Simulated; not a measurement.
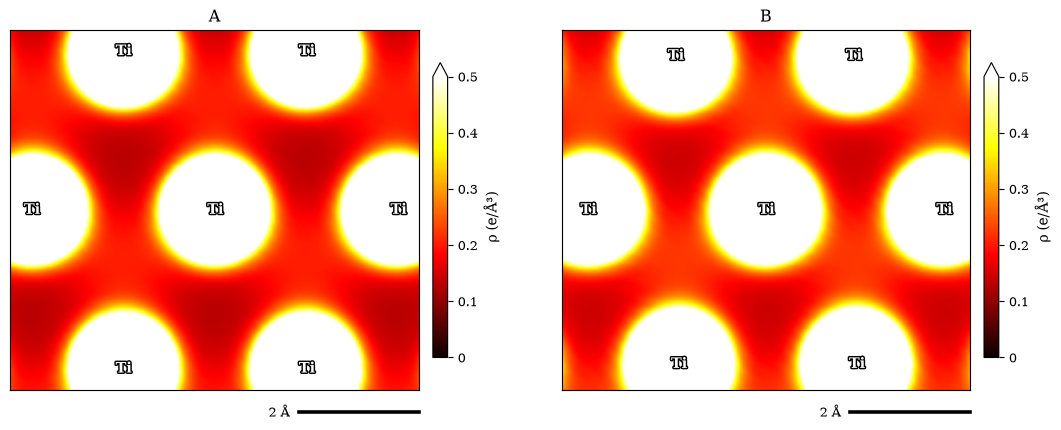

Ti. The valence electron density of two cells that differ in size and shape, on the (001) plane of each (indices in the axes of the calculation cell), at one length scale and on one colour scale; one has 17.7 and the other 18.7 Å³ an atom.

Theory: DFT, PBE, PAW with the program's default frozen-core files, scalar-relativistic.

In a PAW calculation such maps are meaningful between the atoms, not at the nuclei.

### Which is the denser cell? Describe the effect of the change.

Panel B is the smaller cell, by 6 % in volume. From the larger cell to the smaller, one Ti–Ti contact goes from 3.04 to 2.96 Å, and the density at its midpoint from 0.17 to 0.18 e/Å³; the pressure goes from −7 to −1.6 GPa.

Timing: of two timed runs behind this (inputs of 2 atoms), the shorter needed 2.1 s of wall time and the longer 11 s, on one thread of Intel Xeon 6975P-C (Granite Rapids). The hosts were shared, so the times are rough. The program was a development build.
